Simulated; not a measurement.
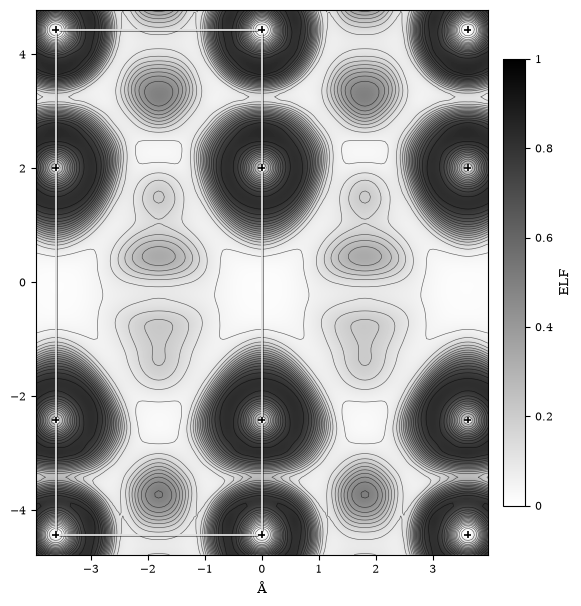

The electron localisation function on a plane through atoms (crosses mark nuclei in the plane).

These are results of DFT PBE, scalar-relativistic, plane waves, PAW, not measurements.

Candidates:
A. ZrO2, a = 3.62 Å, b = 3.62 Å, c = 8.86 Å, α = 90.00°, β = 90.00°, γ = 120.00°. Space group R3m; not relaxed (largest force 1.2 eV/Å); computed pressure about 4 GPa in this cell.
B. AlN, a = 4.37 Å, b = 4.37 Å, c = 4.37 Å, α = 90.00°, β = 90.00°, γ = 90.00°. Space group F-43m; a structure from a database of computed crystals, not necessarily the ambient phase; computed pressure about 5 GPa in this cell.

Which system is this?

Answer. Candidate A: ZrO2 on the (100) plane of the conventional cell, which holds Zr and O. Zr–O (2.01 Å): the ELF peaks at about 0.85 in the valence shell of O, 0.6 Å from its nucleus, and drops to about 0.25 between the two atoms: no localised pair shows between them.

Run times: of two timed runs behind this (PBE single point; inputs of 3 to 8 atoms), the shorter took 1.9 s of wall time and the longer 2.1 s, on 2 threads of Arm Neoverse V2. The hosts were shared, so the times are rough. The program was a development build.
